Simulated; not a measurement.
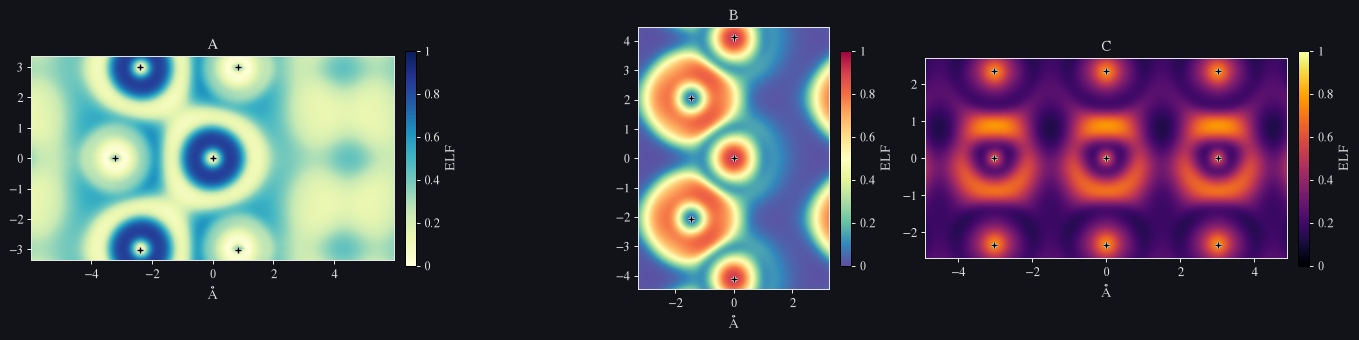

The electron localisation function of 3 systems, each on a plane through atoms (crosses mark nuclei in the plane).

These are results of an electronic-structure code, DFT, PBE, PAW with the program's default frozen-core files, scalar-relativistic, not measurements.

System 1: GdGa, the (101) plane of the conventional cell. Space group Cmcm; a structure from a database of computed crystals, not necessarily the ambient phase; spin-polarised.

```yaml
crystal:
  lattice:
    - [4.31037, 0.00000, 0.00000]
    - [0.00000, 11.22196, 0.00000]
    - [0.00000, 0.00000, 4.19750]
  atoms:
    - { symbol: Gd, position: [0.00000, 0.35593, 0.25000] }
    - { symbol: Gd, position: [0.50000, 0.85593, 0.25000] }
    - { symbol: Gd, position: [0.00000, 0.64407, 0.75000] }
    - { symbol: Gd, position: [0.50000, 0.14407, 0.75000] }
    - { symbol: Ga, position: [0.00000, 0.06967, 0.25000] }
    - { symbol: Ga, position: [0.50000, 0.56967, 0.25000] }
    - { symbol: Ga, position: [0.00000, 0.93033, 0.75000] }
    - { symbol: Ga, position: [0.50000, 0.43033, 0.75000] }
```

System 2: MnSe, the (101) plane of the conventional cell. Space group F-43m; computed pressure about 3 GPa in this cell; spin-polarised.

```xyz
8
Lattice="5.8200 0.0000 0.0000 0.0000 5.8200 0.0000 0.0000 0.0000 5.8200" Properties=species:S:1:pos:R:3 pbc="T T T"
Mn    0.0000    0.0000    0.0000
Mn    0.0000    2.9100    2.9100
Mn    2.9100    2.9100    0.0000
Mn    2.9100    0.0000    2.9100
Se    1.4550    1.4550    1.4550
Se    1.4550    4.3650    4.3650
Se    4.3650    4.3650    1.4550
Se    4.3650    1.4550    4.3650
```

System 3: SiNi, the (010) plane of the conventional cell. Space group Pmmn; spin-polarised.

```
CELL_PARAMETERS angstrom
3.02662 0.00000 0.00000
0.00000 3.27350 0.00000
0.00000 0.00000 4.69776
ATOMIC_POSITIONS crystal
Si 0.50000 0.50000 0.84230
Si 0.00000 0.00000 0.15770
Ni 0.50000 0.50000 0.34422
Ni 0.00000 0.00000 0.65578
```

### Match each panel to its system.

Panel A is system 1, GdGa: the plane holds Gd and Ga. Gd–Ga (3.12 Å): the ELF is about 0.20 at the midpoint: no shared electron pair shows on this line. Panel B is system 2, MnSe: the plane holds Mn and Se. Mn–Se (2.52 Å): the ELF is about 0.55 at the midpoint. Panel C is system 3, SiNi: the plane holds Si and Ni. Si–Ni (2.36 Å): the ELF peaks at about 0.75 in the valence shell of Si, 0.9 Å from its nucleus, and is about 0.50 at the midpoint.

Run times: 3 timed runs behind this (inputs of 4 atoms) took 12 to 27 s of wall time each, on 2 threads of AMD EPYC 7B13 (Zen 3) or Intel Xeon Platinum 8488C (Sapphire Rapids). Launch command: `dft run input.yaml --threads 2 --pin off --max-ram 6144MiB --backend cpu --events-out ev --progress --plain --runs-dir out`. The hosts were shared, so the times are rough. The program was a development build.
